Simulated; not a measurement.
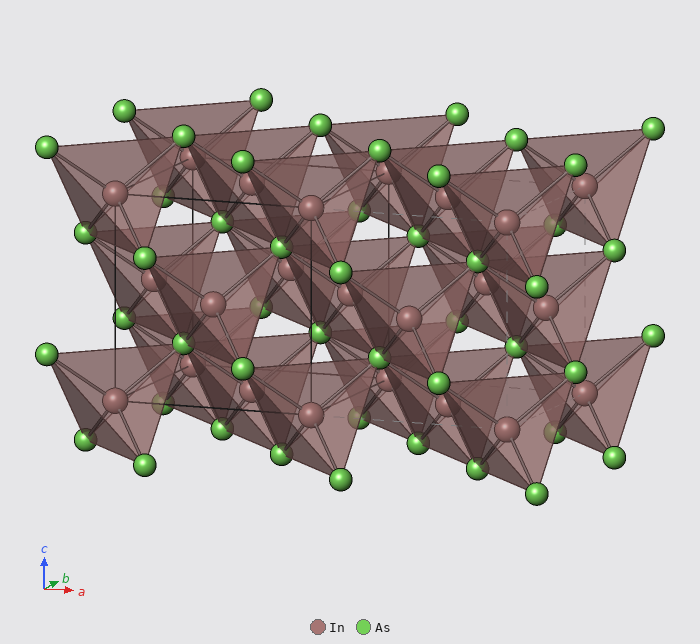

Polyhedra are drawn about In (bonds: As–In below 3 Å); other atoms are plain spheres.

The compound is InAs (space group F-43m, No. 216), taken as a calculation's input that goes back to an entry of the Crystallography Open Database (an earlier step may have relaxed or displaced it).

Sharing among the drawn polyhedra:

```csv
site,polyhedron,corner-sharing neighbours,edge-sharing,face-sharing,bond (Å)
In,InAs4 tetrahedron,12,0,0,2.64
```

They form a three-dimensional framework of corner-sharing tetrahedra.

Run time: the PBEsol single point behind this took 8.1 s of wall time on 4 threads of Intel Xeon at 2.5 GHz (Skylake/Cascade Lake). Shared host; development build.
